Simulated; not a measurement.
## Energy of LaC$_{2}$ along an even scaling of the cell

System: LaC$_{2}$ (I4/mmm, 3 atoms in the cell).
Method: Kohn-Sham DFT of a periodic cell, PBEsol, built-in PAW, no spin polarisation.

The 5 runs differ only in the geometry, by an even scaling of the cell at fixed fractional positions. The structure derives from an entry of the Crystallography Open Database.

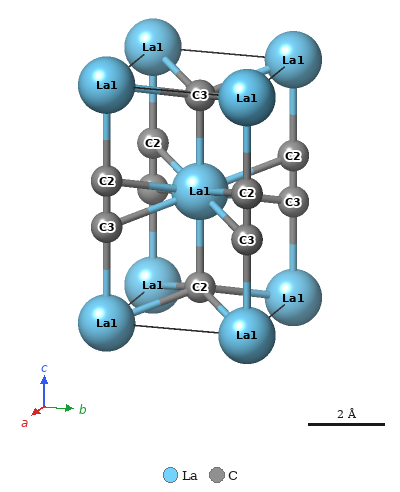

Figure 1. The structure of run 3 (ball-and-stick view of the cell 2 times as large as that of the calculation, set on its symmetry axes, seen slightly off an axis; atoms are numbered from 1 in the order of the input).

**Input of run 3**
```yaml
crystal:
  lattice:
    - [-1.9537982599, 1.9537982599, 3.2639456442]
    - [1.9537982599, -1.9537982599, 3.2639456442]
    - [1.9537982599, 1.9537982599, -3.2639456442]
  atoms:
    - { symbol: La, position: [0.0, 0.0, 0.0] }
    - { symbol: C, position: [0.597, 0.597, 0.0] }
    - { symbol: C, position: [0.403, 0.403, 0.0] }
hamiltonian:
  xc: pbesol
  pseudopotentials: { kind: paw }
kpoints:
  mp_grid: { grid: [10, 10, 10] }
scf:
  occupations: { method: fermi_dirac, width: 0.05 }
output:
  forces: true
  stress: true
  eigenvalues: true
```

Command:
```bash
dft run input.yaml --threads 2 --pin off --max-ram 5632MiB --backend cpu --events-out ev --progress --plain --runs-dir out
```

Lattice vectors (Å) and fractional positions of run 3:
```
  -1.953798    1.953798    3.263946
   1.953798   -1.953798    3.263946
   1.953798    1.953798   -3.263946
La  0.000000  0.000000  0.000000
C   0.597000  0.597000  0.000000
C   0.403000  0.403000  0.000000
```

Run 4 differs from it as follows:
```diff
-    - [-1.9537982599, 1.9537982599, 3.2639456442]
-    - [1.9537982599, -1.9537982599, 3.2639456442]
-    - [1.9537982599, 1.9537982599, -3.2639456442]
+    - [-1.9800268697, 1.9800268697, 3.3077622236]
+    - [1.9800268697, -1.9800268697, 3.3077622236]
+    - [1.9800268697, 1.9800268697, -3.3077622236]
```

**Results, with one run withheld**

```tsv
run	volume per atom (Å³)	free energy per atom, from the lowest run given (meV)	pressure (GPa)
1	15.935	18.53	7.49
2	16.274	6.10	4.33
3	16.613	0.00	1.47
4	17.291	?	?
5	17.969	27.79	−7.43
```

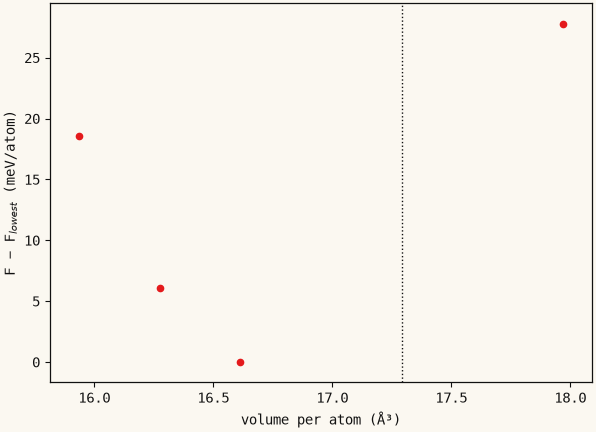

Figure 2. Free energy per atom of the runs given; the dotted line marks run 4.

Fit the runs given and predict run 4.

A quadratic polynomial in V^(−2/3) (the Birch–Murnaghan form), fitted to the 4 runs given, misses them by at most 0.01 meV per atom. With x = V^(−2/3) − 0.15325 Å⁻², it reads F = −0.43116 + 1054.2 x + 6.4443e+05 x² (meV per atom). At run 4 it gives 4.49 meV per atom, and the run itself gives 4.51. The slope of the fit gives a pressure −dF/dV of −3.43 GPa there, and the run prints −3.43 GPa. The fit has its minimum at 16.803 Å³ per atom, where V d²F/dV² gives 127 GPa. Cell shape and fractional positions are held, so this is the stiffness under even scaling; the relaxed bulk modulus wasn't computed.

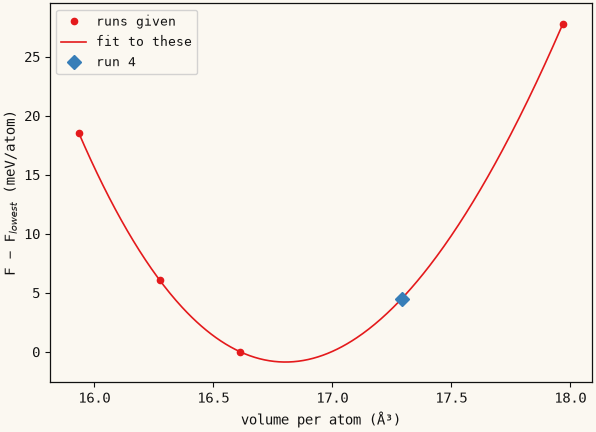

Figure 3. The fit and the withheld run.

**Output, shortened to warnings, some set-up lines, iterations and results (run 4)**
```
Basis set: ecut = 420 eV, 1007 PW (Γ), exchange–correlation on 60×60×60 points (8 copies of the dense FFT grid, shifted against one another)
Symmetry: 16 space group operations
k-points: 102 of 1000
Initial density: superposition of atomic densities (neutral atoms: chi_scale 0, normalization atom), corrected by the library's trained network
[...]
SCF iter   1: F=—  HF=-6655.004199 eV  |F-HF|=—  |Δ(HF+E_count)|=         —  Δρ=5.43e-3  dr2=1.89e-2  ethr=1.77e-3  ⟨swp⟩=4.3  Hψ=6728  notcnv=0
SCF iter   2: F=—  HF=-6655.000205 eV  |F-HF|=—  |Δ(HF+E_count)|=   3.99e-3  Δρ=2.29e-3  dr2=3.34e-3  ethr=9.95e-5  ⟨swp⟩=2.5  Hψ=2989  notcnv=0
SCF iter   3: F=—  HF=-6654.999861 eV  |F-HF|=—  |Δ(HF+E_count)|=   3.44e-4  Δρ=6.13e-4  dr2=2.44e-4  ethr=1.76e-5  ⟨swp⟩=2.0  Hψ=2466  notcnv=0
SCF iter   4: F=—  HF=-6654.999870 eV  |F-HF|=—  |Δ(HF+E_count)|=   9.42e-6  Δρ=1.44e-4  dr2=1.15e-5  ethr=1.29e-6  ⟨swp⟩=2.6  Hψ=2354  notcnv=0
SCF iter   5: F=—  HF=-6654.999872 eV  |F-HF|=—  |Δ(HF+E_count)|=   1.98e-6  Δρ=3.53e-5  dr2=5.74e-7  ethr=6.06e-8  ⟨swp⟩=2.2  Hψ=2091  notcnv=0
SCF iter   6: F=-6654.999873 eV  HF=-6654.999873 eV  |F-HF|=5.43e-9  |Δ(HF+E_count)|=   3.53e-7  Δρ=6.77e-6  dr2=1.86e-8  ethr=5.26e-10  ⟨swp⟩=6.5  Hψ=7427  notcnv=0
SCF 1 converged in 6 iterations: F = -6654.999873 eV  dr2 = 1.86e-8
SCF converged after 6 iterations
Free energy (F): -6654.999873 eV
Harris-Foulkes:  -6654.999873 eV  (|F-HF|=5.43e-9)
Internal energy: -6654.989756 eV  (E = F + TS)
E sigma→0 (E₀):  -6654.994814 eV
Entropy (-TS):   -0.010117 eV (-3.372 meV/atom)
Fermi energy:    10.091773 eV
--- Per-component energies (eV) ---
  E_band       = -34.543402
  E_kinetic    = 363.562616
  E_local      = -522.997018  (includes V_loc(G=0)·N_el)
  E_nonlocal   = 153.392437
  E_hartree    = 156.435694
  E_xc         = -231.740049
  E_vxc        = -263.145142  (∫ρ·V_xc dr)
  E_paw        = -5519.090292  (= ΣΔE_a)
  E_vpaw       = -78.225941  (= ΣTr[D̂ρ^β])
  E_aug_tail   = 0.000014  (compensation charges beyond the density's cutoff)
  E_ewald      = -1054.764868
  E_core_change = 0.211710  (= ΣΔE_core)
  E_smearing   = -0.010117  (= −TS)
  E_closure    = -0.000000  (closes the sum)
  Σ components = -6654.999873   (vs F -6654.999873, Δ=0.00e0)
--- Forces (eV/Å), atoms counted from 1 ---
  atom   1  La     0.00000000     0.00000000    -0.00000000
  atom   2  C     -0.00000000    -0.00000000     0.80290464
  atom   3  C      0.00000000    -0.00000000    -0.80290464
  max |Σ_I F_I| component: 1.11e-16 eV/Å
--- Stress (GPa, compression-positive) ---
       -4.026664       0.000000       0.000000
        0.000000      -4.026664      -0.000000
        0.000000       0.000000      -2.250559
  P = ⅓ Tr σ = -3.4346 GPa (-34.346 kbar)
```

Time and hardware: 5 timed runs behind this (PBEsol single point; inputs of 3 atoms) took 2 to 2.2 s of wall time each (median 2.1 s), on 2 threads of Arm Neoverse V2. The hosts were shared, and the program was a development build.
